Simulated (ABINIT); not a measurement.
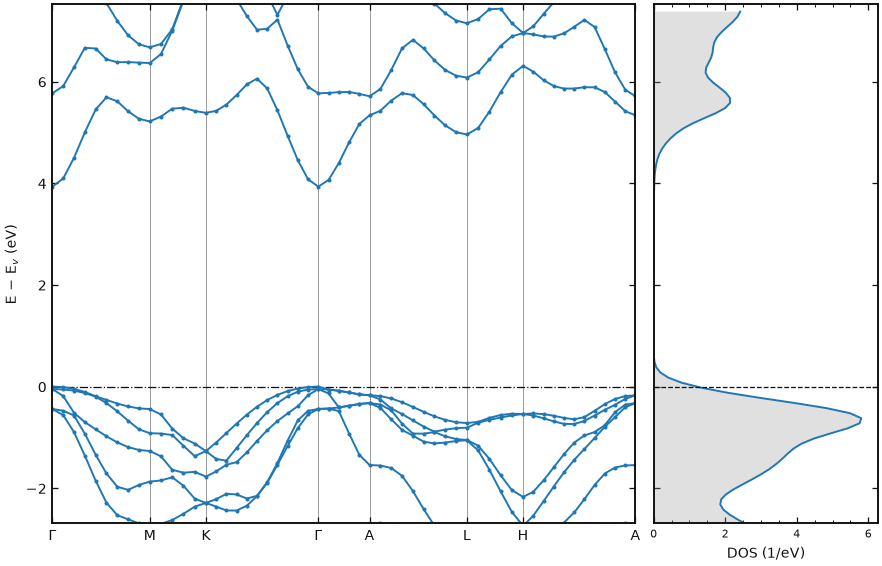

Band structure and density of states. Energies are counted from the top of the valence band. The path runs straight from each named point to the next. The DOS curve is built from the levels of the k mesh with Gaussians 0.55 eV wide, which also blur the band edges; ripples of that width can come from the mesh.

Which Bravais lattice do the labels of the path belong to?

A hexagonal (primitive) lattice: the path Γ–M–K–Γ–A–L–H–A runs through the special points of its Brillouin zone.

System: CdI2-type MgBr2, space group P-3m1, 3 atoms in the cell; a = 3.810 Å, c = 6.260 Å (hexagonal axes).

ABINIT; LDA, JTH PAW LDA v2.0, no spin polarisation, no spin-orbit coupling, 8×8×5 k mesh, 517 eV cutoff, Fermi-Dirac smearing of 0.05 eV.

Read off the fundamental gap and say whether it is direct.

A wide-gap semiconductor or insulator. The gap along this path is 3.93 eV and direct: both edges lie at Γ.

How many bands meet at the valence-band top?

The top valence level at Γ is a single band, not degenerate (spin aside). The next level lies only 0.05 eV lower.

How much do the top valence band and the lowest conduction band disperse along the path?

The top valence band spans 1.3 eV and the lowest conduction band 2.4 eV.

What are the direct gaps at K, L and Γ?

The direct gaps are 6.66 eV at K, 5.68 eV at L and 3.93 eV at Γ.

The cell's inner coordinates are idealised or old. Spin-orbit coupling is left out, which matters for Br. LDA, GGA and most meta-GGA functionals understate gaps.

The LDA band structure behind this (3 atoms in its input) took 13 s of wall time on 4 MPI ranks of Intel Xeon 6975P-C (Granite Rapids). Launch command: `mpirun --bind-to none -np 4 abinit run.abi > log 2>&1`. The host was shared, so the time is rough.
